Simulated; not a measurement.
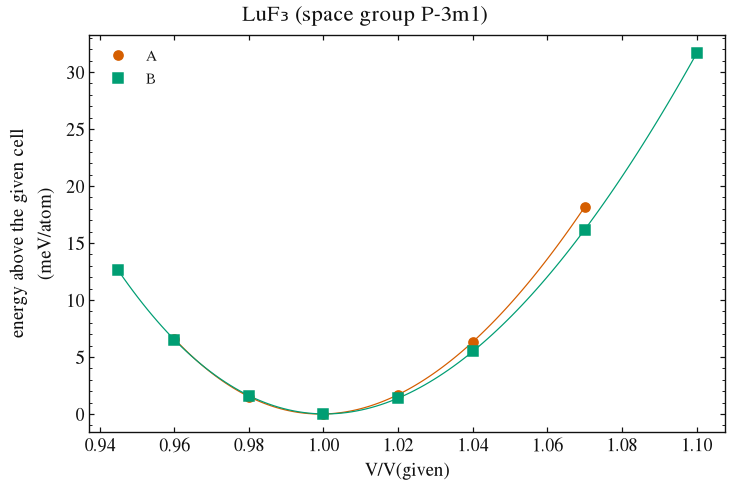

The figure shows the energy above the given cell against V/V(given), with one curve for each functional, for LuF₃ (space group P-3m1). The labels are replaced by letters. In alphabetical order the cases are: PBE; r2SCAN.

Computed with an electronic-structure code: plane-wave density functional theory, PAW datasets, Gaussian smearing 0.05 eV: equation of state, the given cell scaled in volume with shape and atoms relaxed at each volume; third-order Birch-Murnaghan fit. All runs: no spin polarisation.

| setting | value |
| --- | --- |
| PAW set | soft_2 |

Q: Which letter stands for which functional?

A: A: r2SCAN; B: PBE.

Timing: 14 of the runs behind this took 13 to 23 s of wall time each (median 14 s), on 2 threads of Intel Xeon 6975P-C (Granite Rapids) or Intel Xeon Platinum 8488C (Sapphire Rapids). Shared hosts; development build.
